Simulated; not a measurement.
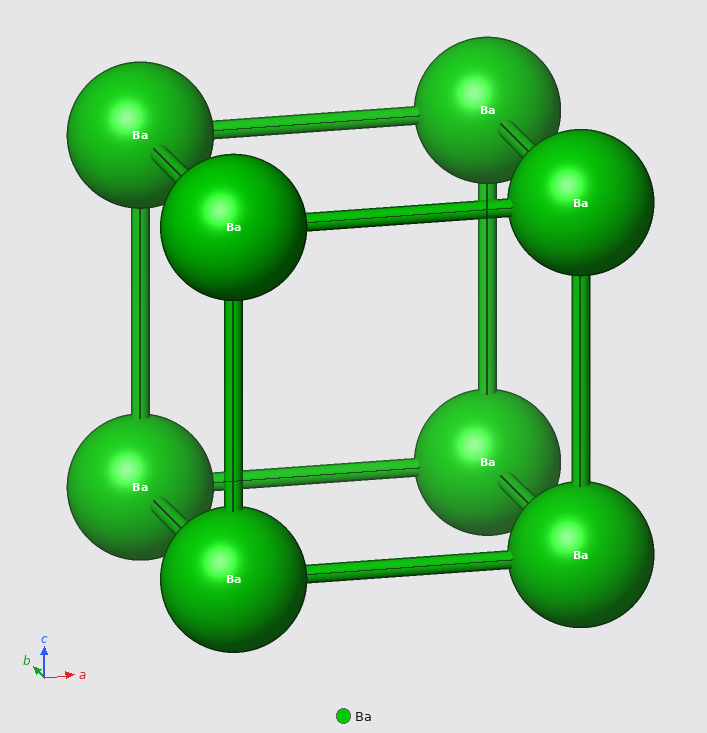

Figure: ball-and-stick view slightly off an axis. Thin lines show the unit cell, with boundary atoms drawn in all their periodic places. Cell: a = 3.800 Å, b = 3.800 Å, c = 3.859 Å, α = 90.00°, β = 90.00°, γ = 90.00°.

Summary of the structure:

The element is barium. Strictly the space group is P4/mmm (No. 123, within 0.01 Å). It is a distorted form of a primitive cubic structure, space group Pm-3m (No. 221) within 0.25 Å: simple cubic (α-Po type). The cell holds one atom. About every Ba there are six Ba in an octahedral arrangement at about 3.8 to 3.9 Å. The bonds build a three-dimensional framework.

The model was built from a structure listed in the Materials Project. The cell was then strained or its atoms displaced on purpose. The program was used for an electronic-structure calculation on it.

The PBEsol single point behind this took 3.4 s on one thread (processor not recorded). The program was a development build.
